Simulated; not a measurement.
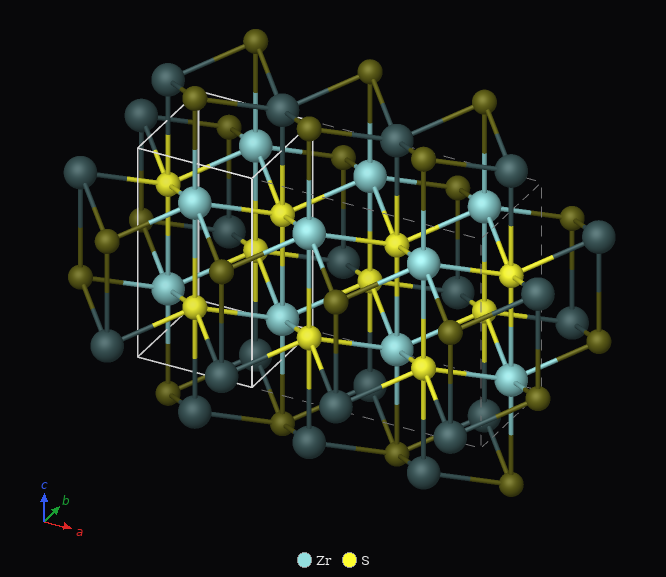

The image is a ball-and-stick drawing of a crystal, viewed from a general direction. The structure is repeated 3×1×1 times; solid lines mark one conventional unit cell. Bonded atoms from the next cells complete the picture, in fainter colours.

The structure is one of ZrS. Its lattice is primitive tetragonal, its space group P4/nmm (No. 129). Counting shared atoms by their share gives 2 Zr, 2 S, or 4 atoms. From the bonds in the picture, the coordination numbers come out as Zr 6 and S 6. Some metal-metal contacts may not be counted.

Provenance: a structure as deposited in the Crystallography Open Database. The cell was then strained or its atoms displaced on purpose. The program was used for an electronic-structure calculation on it.

At this level of theory the cell isn't at rest (forces up to 0.8 eV/Å), so its distances can differ from those at equilibrium, the more so the softer the solid.

Cost: the LDA single point behind this (4 atoms in its input) took 4 s of wall time on one thread (processor not recorded). The program was a development build.
